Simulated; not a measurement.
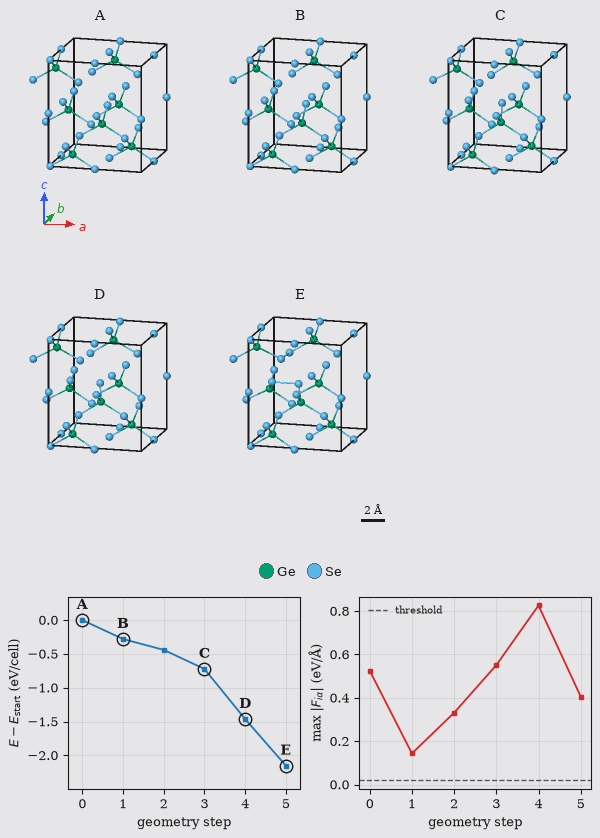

Frames of a relaxation of a defect cell of composition Ge7Se16, marked on the history of the run. Style: ball-and-stick. Shown: the cell of the calculation (origin shifted), slightly off an axis.

Case: Ge vacancy, atoms relaxed.

These are results of an electronic-structure code, DFT PBE, scalar-relativistic, plane waves, PAW, not measurements. (plane-wave cutoff 420 eV; k-point mesh 4 × 4 × 2; occupations gaussian; smearing width 0.05 eV; no spin polarisation; atoms relaxed in a fixed cell; force threshold 0.02 eV/Å; at most 50 steps)

What happens along the run?

The run was cut off at its time limit before the relaxation converged, so the last structure is only a point on the way. After 5 geometry steps the energy has fallen by 2.153 eV per cell of the calculation. The largest force component goes from 0.53 to 0.41 eV/Å. The largest moves, 0.83 Å, are those of Se atoms. By element the largest moves are Se 0.83 Å, Ge 0.14 Å. The cell doesn't change. Some distances before and after: Se–Se 4.146 → 2.484 Å, Se–Se 3.805 → 3.044 Å, Ge–Se 2.402 → 2.458 Å, Ge–Se 2.402 → 2.435 Å. New near contacts form: Se–Se (4.15 → 2.48 Å). Among the angles between lasting bonds that change: Se–Ge–Se 104.8° → 119.1°, Se–Ge–Se 104.8° → 92.6°, Se–Ge–Se 104.8° → 100.5°. Cost: 7.4 min on 4 threads of Arm Neoverse V1, on a shared host, peak memory 3.4 GiB. From step 0 to 1: Se atoms move most (0.20 Å), energy −0.281 eV per cell of the calculation. From step 1 to 3: Se atoms move most (0.37 Å), energy −0.442 eV per cell of the calculation. From step 3 to 4: Se atoms move most (0.20 Å), energy −0.741 eV per cell of the calculation. From step 4 to 5: Se atoms move most (0.20 Å), energy −0.689 eV per cell of the calculation.

```json
{"step": "0", "E − E(0), meV/atom": "0.00", "largest force component, eV/Å": "0.5251"}
{"step": "1", "E − E(0), meV/atom": "-12.20", "largest force component, eV/Å": "0.1435"}
{"step": "2", "E − E(0), meV/atom": "-19.18", "largest force component, eV/Å": "0.3311"}
{"step": "3", "E − E(0), meV/atom": "-31.44", "largest force component, eV/Å": "0.5508"}
{"step": "4", "E − E(0), meV/atom": "-63.65", "largest force component, eV/Å": "0.8256"}
{"step": "5", "E − E(0), meV/atom": "-93.61", "largest force component, eV/Å": "0.4058"}
```
